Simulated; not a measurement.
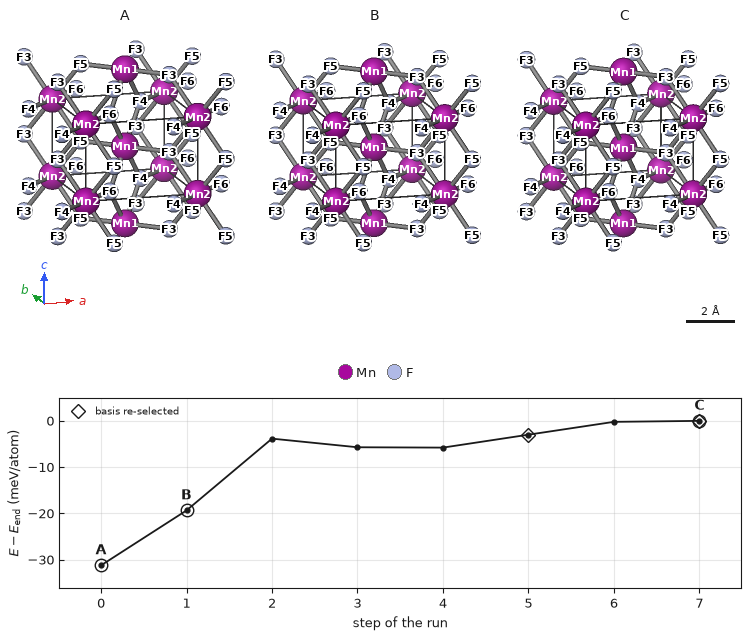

Frames of a relaxation of crystalline MnF2 (set up in P4_2/mnm), marked on the history of the run. A ball-and-stick model of the cell of the calculation, seen slightly off an axis.

The run lets cell and atoms move.

All numbers below come from Kohn-Sham DFT of a periodic cell, PBEsol, built-in PAW.

Input file:
```yaml
crystal:
  lattice:
    - [4.8738, 0.0, 0.0]
    - [0.0, 4.8738, 0.0]
    - [0.0, 0.0, 3.3107]
  atoms:
    - { symbol: Mn, position: [0.5, 0.5, 0.5], spin: 4.0 }
    - { symbol: Mn, position: [0.0, 0.0, 0.0], spin: 4.0 }
    - { symbol: F, position: [0.8053, 0.1947, 0.5] }
    - { symbol: F, position: [0.6947, 0.6947, 0.0] }
    - { symbol: F, position: [0.1947, 0.8053, 0.5] }
    - { symbol: F, position: [0.3053, 0.3053, 0.0] }
hamiltonian:
  xc: pbesol
  pseudopotentials: { kind: paw }
magnetization:
  spin_polarized: true
kpoints:
  mp_grid: { grid: [6, 6, 8] }
scf:
  occupations: { method: fermi_dirac, width: 0.05 }
output:
  forces: true
  stress: true
  eigenvalues: true
relax:
  f_tol: 0.01
  max_steps: 40
  cell: { stress_tol: 0.05, p_target: 10.0 }
```

Launched with:
```bash
dft run input.yaml --threads 2 --pin off --max-ram 5632MiB --backend cpu --events-out ev --progress --plain --runs-dir out
```

Q: What happens along the run?

A: After 5 accepted moves (7 points after the start) the energy has risen by 31.2 meV per atom. With the target pressure of 10 GPa, the enthalpy E + pV changes by −42.4 meV per atom. The largest force component goes from 0.0037 to 0.00067 eV/Å. Pressure: −0.68 GPa at the start and 10.00 GPa at the end. The SCF was repeated twice at an unchanged geometry on a basis and grid sized afresh for the cell, which shifted the energy by 2.8 meV per atom at most. The atoms keep their places relative to the cell (all moves are under 0.005 Å). Cell: a = b 4.874 → 4.685 Å (−3.9 %), c 3.311 → 3.261 Å (−1.5 %). Volume −9.0 %. Near-neighbour distances that change, for instance: Mn1–F3 2.104 → 2.020 Å, Mn1–F4 2.131 → 2.080 Å. The space group stays P4_2/mnm (No. 136). The run may lie on a higher electronic state than the lowest, so the end point isn't shown to be the ground-state structure. Cost: 72 s on 2 threads of Intel(R) Xeon(R) Platinum 8259CL CPU @ 2.50GHz (Skylake/Cascade Lake), on a shared host, peak memory 0.6 GiB. Energy changes below include the shifts from bases selected anew. From step 0 to 1: volume −6.4 %, energy +11.9 meV per atom. From step 1 to 7: volume −2.7 %, energy +19.3 meV per atom.

Limits of the set-up: only the magnetic order of this start and cell was tried (total moment 10.0 μB per cell).
